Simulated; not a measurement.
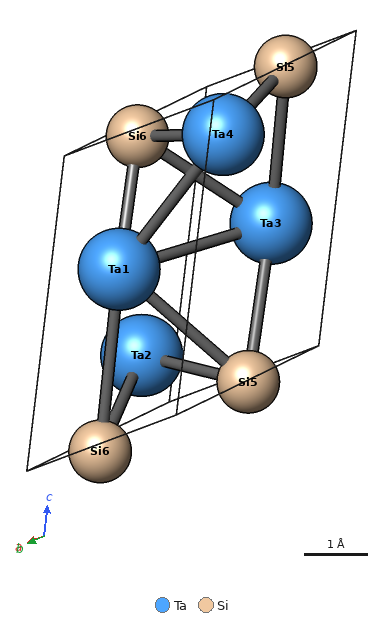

Fig. 1: The input geometry of run A (ball-and-stick view of the cell of the calculation, seen at an oblique angle; atoms are numbered from 1 in the order of the input). An atom can appear more than once, as a periodic image.

# Mending a geometry relaxation on Ta2Si

System: Ta2Si (P1, 6 atoms in the cell).
Method of run A: DFT PBEsol, scalar-relativistic, plane waves, PAW, no spin polarisation.

The structure derives from a Materials Project entry. The run did not end well. Text and figures count atoms from 1; the logs count them from 0 in places.

Input file, run A:
```yaml
crystal:
  lattice:
    - [-3.0877629443, 3.0877629443, 2.5236412193]
    - [3.0877629443, -3.0877629443, 2.5236412193]
    - [3.0877629443, 3.0877629443, -2.5236412193]
  atoms:
    - { symbol: Ta, position: [0.6791573653, 0.8327336137, 0.5467015845] }
    - { symbol: Ta, position: [0.8969557871, 0.3557195858, 0.2074366355] }
    - { symbol: Ta, position: [0.3321604681, 0.1098801683, 0.4719505139] }
    - { symbol: Ta, position: [0.2107309688, 0.6745783704, 0.8558239124] }
    - { symbol: Si, position: [0.2311802612, 0.2473158353, -0.0188088069] }
    - { symbol: Si, position: [0.7413263448, 0.7464247134, -0.0390794601] }
basis:
  ecutwfc: 420
kpoints:
  mp_grid: { grid: [6, 6, 6] }
hamiltonian:
  xc: pbesol
scf:
  occupations: { method: gaussian, width: 0.1 }
output:
  forces: true
  stress: true
  eigenvalues: true
relax:
  adjacent_minimum: "off"
  f_tol: 0.005
  max_steps: 3
  cell: { stress_tol: 0.05 }
```

Launched with:
```bash
dft run input.yaml --threads 1 --pin off --max-ram 2560MiB --backend cpu --events-out ev --progress --plain --runs-dir out
```

Hardware: 1 thread of Intel Xeon @ 2.50GHz (Skylake/Cascade Lake), 189 GiB of memory available, shared host.

Output, shortened to warnings, some set-up lines, iterations and results (run A):
```
Error: variable-cell relaxation did not converge after 3 steps: max|allowed force component| = 1.09e-1 eV/Å (threshold 5.0e-3), largest principal stress residual = 8.07e-1 GPa on the free part of the cell (threshold 5.0e-2). Raise `relax.max_steps` over both its present limit and 3, loosen the thresholds, or start from a cell closer to the target (`relax.cell.p_target` or …
Basis set: ecut = 420 eV, 1945 PW (Γ), exchange–correlation on 72×72×72 points (8 copies of the dense FFT grid, shifted against one another)
Symmetry: 1 space group operations
k-points: 112 of 216 (time reversal used)
Initial density: superposition of atomic densities (neutral atoms: chi_scale 0, normalization atom), corrected by the library's trained network
[...]
SCF iter   1: F=—  HF=-40470.264479 eV  |F-HF|=—  |Δ(HF+E_count)|=         —  Δρ=5.33e-3  dr2=2.91e-2  ethr=1.77e-3  ⟨swp⟩=5.6  Hψ=17122  notcnv=0
SCF iter   2: F=—  HF=-40470.259863 eV  |F-HF|=—  |Δ(HF+E_count)|=   4.62e-3  Δρ=3.09e-3  dr2=8.77e-3  ethr=4.85e-5  ⟨swp⟩=1.4  Hψ=4977  notcnv=0
SCF iter   3: F=—  HF=-40470.257750 eV  |F-HF|=—  |Δ(HF+E_count)|=   2.11e-3  Δρ=6.58e-4  dr2=9.70e-4  ethr=1.46e-5  ⟨swp⟩=2.0  Hψ=5475  notcnv=0
SCF iter   4: F=—  HF=-40470.257578 eV  |F-HF|=—  |Δ(HF+E_count)|=   1.71e-4  Δρ=1.86e-4  dr2=4.44e-5  ethr=1.62e-6  ⟨swp⟩=2.0  Hψ=5057  notcnv=0
SCF iter   5: F=—  HF=-40470.257565 eV  |F-HF|=—  |Δ(HF+E_count)|=   1.36e-5  Δρ=5.94e-5  dr2=4.92e-6  ethr=7.39e-8  ⟨swp⟩=2.0  Hψ=5504  notcnv=0
[... 20 lines ...]
SCF iter   8: F=—  HF=-40472.629075 eV  |F-HF|=—  |Δ(HF+E_count)|=   1.05e-8  Δρ=1.07e-6  dr2=2.17e-9  ethr=7.23e-11  ⟨swp⟩=2.0  Hψ=5496  notcnv=0
SCF iter   9: F=—  HF=-40472.629075 eV  |F-HF|=—  |Δ(HF+E_count)|=  4.29e-10  Δρ=2.52e-7  dr2=1.40e-10  ethr=3.62e-12  ⟨swp⟩=2.0  Hψ=5371  notcnv=0
SCF iter  10: F=-40472.629075 eV  HF=-40472.629075 eV  |F-HF|=7.28e-12  |Δ(HF+E_count)|=  2.18e-11  Δρ=5.68e-8  dr2=5.86e-12  ethr=1.00e-12  ⟨swp⟩=5.4  Hψ=13962  notcnv=0
SCF 3 converged in 10 iterations: F = -40472.629075 eV  dr2 = 5.86e-12
relax step   3: F+E_penalty+E_count = -40472.62907464 eV  Δ(F+E_penalty+E_count) = -2.004e-1 eV  max|allowed force component| = 1.086e-1 eV/Å  Δτ_max = 0.0910 Å  P = -0.067 …
Step failed. What follows is not a result of the run: it is the report of the last solve that finished, which converged after 10 SCF iterations.
Free energy (F): -40472.629075 eV
Harris-Foulkes:  -40472.629075 eV  (|F-HF|=7.28e-12)
Internal energy: -40472.616168 eV  (E = F + TS)
E sigma→0 (E₀):  -40472.622622 eV
Entropy (-TS):   -0.012906 eV (-2.151 meV/atom)
Fermi energy:    17.666033 eV
--- Per-component energies (eV) ---
  E_band       = -408.229472
  E_kinetic    = 1555.730713
  E_local      = -2467.923278  (includes V_loc(G=0)·N_el)
  E_nonlocal   = 119.923881
  E_hartree    = 884.000215
  E_xc         = -983.660472
  E_vxc        = -917.109621  (∫ρ·V_xc dr)
  E_paw        = -34088.711800  (= ΣΔE_a)
  E_vpaw       = -466.852127  (= ΣTr[D̂ρ^β])
  E_aug_tail   = 0.000529  (compensation charges beyond the density's cutoff)
  E_ewald      = -5492.893665
  E_core_change = 0.917707  (= ΣΔE_core)
  E_smearing   = -0.012906  (= −TS)
  E_closure    = 0.000000  (closes the sum)
  Σ components = -40472.629075   (vs F -40472.629075, Δ=0.00e0)
--- Forces (eV/Å), atoms counted from 1 ---
  atom   1  Ta    -0.09975676     0.09780158     0.01365101
  atom   2  Ta    -0.10725070    -0.08281160    -0.01041072
  atom   3  Ta     0.10857628    -0.10001332     0.00781221
  atom   4  Ta     0.09273562     0.09561705    -0.00065483
  atom   5  Si    -0.00244326    -0.01436910    -0.01075907
  atom   6  Si     0.00813893     0.00377565     0.00036137
  max |Σ_I F_I| component: 2.66e-7 eV/Å
--- Stress (GPa, compression-positive) ---
       -0.315946      -0.443800       0.098409
       -0.443800      -0.497034      -0.168665
        0.098409      -0.168665       0.445495
  P = ⅓ Tr σ = -0.1225 GPa (-1.225 kbar)
End of that report.
Error: variable-cell relaxation did not converge after 3 steps: max|allowed force component| = 1.09e-1 eV/Å (threshold 5.0e-3), largest principal stress residual = 8.07e-1 GPa on the free part of the cell (threshold 5.0e-2). Raise `relax.max_steps` over both its present limit and 3, loosen the …
```

Q: Diagnose this run and give a change of the input that cures it.

A: The run did not converge: “variable-cell relaxation did not converge after 3 steps: max|allowed force component| = 1.09e-1 eV/Å (threshold 5.0e-3), largest principal stress residual = 8.07e-1 GPa on the free part of the cell (threshold 5.0e-2). Raise `relax.max_steps` over both its present limit and 3, loosen the thresholds, or start from a cell closer to the target (`relax.cell.p_target` or `relax.cell.sigma_target`) …” Its last values aren't those of a finished run.

A run of the same system that converges differs from this input as follows (lines with − go, lines with + come):
```diff
-  max_steps: 3
+  max_steps: 100
```

Output, shortened to warnings, some set-up lines, iterations and results (run B):
```
Basis set: ecut = 420 eV, 1945 PW (Γ), exchange–correlation on 72×72×72 points (8 copies of the dense FFT grid, shifted against one another)
Symmetry: 1 space group operations
k-points: 112 of 216 (time reversal used)
Initial density: superposition of atomic densities (neutral atoms: chi_scale 0, normalization atom), corrected by the library's trained network
[...]
SCF iter   1: F=—  HF=-40470.264479 eV  |F-HF|=—  |Δ(HF+E_count)|=         —  Δρ=5.33e-3  dr2=2.91e-2  ethr=1.77e-3  ⟨swp⟩=5.6  Hψ=17122  notcnv=0
SCF iter   2: F=—  HF=-40470.259863 eV  |F-HF|=—  |Δ(HF+E_count)|=   4.62e-3  Δρ=3.09e-3  dr2=8.77e-3  ethr=4.85e-5  ⟨swp⟩=1.4  Hψ=4977  notcnv=0
SCF iter   3: F=—  HF=-40470.257750 eV  |F-HF|=—  |Δ(HF+E_count)|=   2.11e-3  Δρ=6.58e-4  dr2=9.70e-4  ethr=1.46e-5  ⟨swp⟩=2.0  Hψ=5475  notcnv=0
SCF iter   4: F=—  HF=-40470.257578 eV  |F-HF|=—  |Δ(HF+E_count)|=   1.71e-4  Δρ=1.86e-4  dr2=4.44e-5  ethr=1.62e-6  ⟨swp⟩=2.0  Hψ=5057  notcnv=0
SCF iter   5: F=—  HF=-40470.257565 eV  |F-HF|=—  |Δ(HF+E_count)|=   1.36e-5  Δρ=5.94e-5  dr2=4.92e-6  ethr=7.39e-8  ⟨swp⟩=2.0  Hψ=5504  notcnv=0
[... 41 lines ...]
SCF iter   3: F=—  HF=-40472.631936 eV  |F-HF|=—  |Δ(HF+E_count)|=   1.21e-8  Δρ=9.34e-7  dr2=6.51e-10  ethr=2.08e-11  ⟨swp⟩=3.0  Hψ=7556  notcnv=0
SCF iter   4: F=—  HF=-40472.631936 eV  |F-HF|=—  |Δ(HF+E_count)|=  4.37e-11  Δρ=3.17e-7  dr2=1.35e-10  ethr=1.08e-12  ⟨swp⟩=2.9  Hψ=7132  notcnv=0
SCF iter   5: F=-40472.631936 eV  HF=-40472.631936 eV  |F-HF|=0.00e0  |Δ(HF+E_count)|=  5.82e-11  Δρ=3.30e-8  dr2=8.96e-13  ethr=1.00e-12  ⟨swp⟩=6.0  Hψ=14923  notcnv=0
SCF 6 converged in 5 iterations: F = -40472.631936 eV  dr2 = 8.96e-13
relax step   6: F+E_penalty+E_count = -40472.63193562 eV  Δ(F+E_penalty+E_count) = +3.875e-4 eV  max|allowed force component| = 3.081e-3 eV/Å  Δτ_max = 0.0000 Å  P = -0.019 …
basis re-selected at this cell: Δ(F+E_penalty+E_count) = +3.875e-4 eV, ΔP = -0.008 GPa vs the last step (what re-selecting the basis moved, of the pressure what is left beyond the Pulay correction that the steps carried, after the strain that the cell walked since its last selection, with what the …
SCF converged after 5 iterations
Free energy (F): -40472.631936 eV
Harris-Foulkes:  -40472.631936 eV  (|F-HF|=0.00e0)
Internal energy: -40472.620273 eV  (E = F + TS)
E sigma→0 (E₀):  -40472.626104 eV
Entropy (-TS):   -0.011662 eV (-1.944 meV/atom)
Fermi energy:    17.644659 eV
--- Per-component energies (eV) ---
  E_band       = -408.643693
  E_kinetic    = 1555.768410
  E_local      = -2466.843194  (includes V_loc(G=0)·N_el)
  E_nonlocal   = 119.961389
  E_hartree    = 883.233699
  E_xc         = -983.680713
  E_vxc        = -917.132901  (∫ρ·V_xc dr)
  E_paw        = -34088.719560  (= ΣΔE_a)
  E_vpaw       = -466.865355  (= ΣTr[D̂ρ^β])
  E_aug_tail   = 0.000541  (compensation charges beyond the density's cutoff)
  E_ewald      = -5493.258553
  E_core_change = 0.917707  (= ΣΔE_core)
  E_smearing   = -0.011662  (= −TS)
  E_closure    = -0.000000  (closes the sum)
  Σ components = -40472.631936   (vs F -40472.631936, Δ=0.00e0)
--- Forces (eV/Å), atoms counted from 1 ---
  atom   1  Ta    -0.00207988     0.00182901    -0.00198176
  atom   2  Ta    -0.00286963    -0.00270044     0.00163850
  atom   3  Ta     0.00231043    -0.00214469    -0.00143394
  atom   4  Ta     0.00254882     0.00300649     0.00308137
  atom   5  Si     0.00000122    -0.00034801    -0.00075467
  atom   6  Si     0.00008906     0.00035765    -0.00054952
  max |Σ_I F_I| component: 2.23e-8 eV/Å
--- Stress (GPa, compression-positive) ---
       -0.044921      -0.005220      -0.007643
       -0.005220      -0.029232       0.007430
       -0.007643       0.007430       0.016956
  P = ⅓ Tr σ = -0.0191 GPa (-0.191 kbar)
--- Relaxed structure (5 steps of the walk, 4 accepted, 1 SCFs on fresh bases) ---
  F+E_penalty+E_count = -40472.63193562 eV   max|allowed force component| = 3.081e-3 eV/Å   (the final SCF, on the basis selected at the relaxed cell)
  cell:  # Å, volume = 94.9217 Å³
    - [-3.0657561020319206, 3.065501945475444, 2.5246877310162166]
    - [3.065852872366896, -3.0656294417062915, 2.5249621289719544]
[...]
```

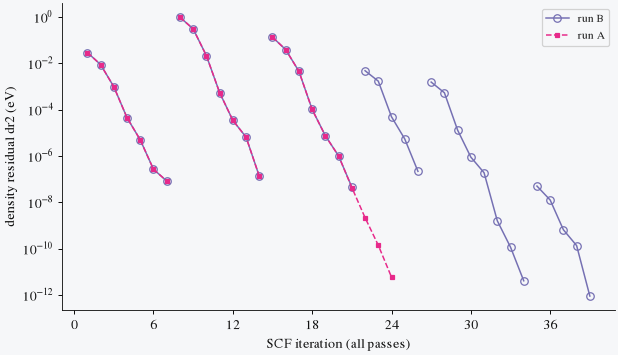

Fig. 2: Convergence of the two runs: density residual dr2 against the SCF iteration. A break in a curve parts two SCF passes. Run B takes 39 iterations in all, and run A stops after 24.

The two runs side by side:

| quantity | run A | run B |
| --- | --- | --- |
| outcome | not converged | converged |
| free energy per atom (eV) | – | −6745.4387 |
| gap on the mesh (eV) | – | 0.00 |
| pressure (GPa) | – | −0.02 |
| volume per atom (Å³) | – | 15.82 |
| largest force (eV/Å) | – | 0.005 |
| SCF iterations | – | 39 |
| irreducible k-points | – | 112 |
| wall time (shared host) | 3.7 min | 6.8 min |

Notes on run B: Spin–orbit coupling is left out, which matters for Ta.
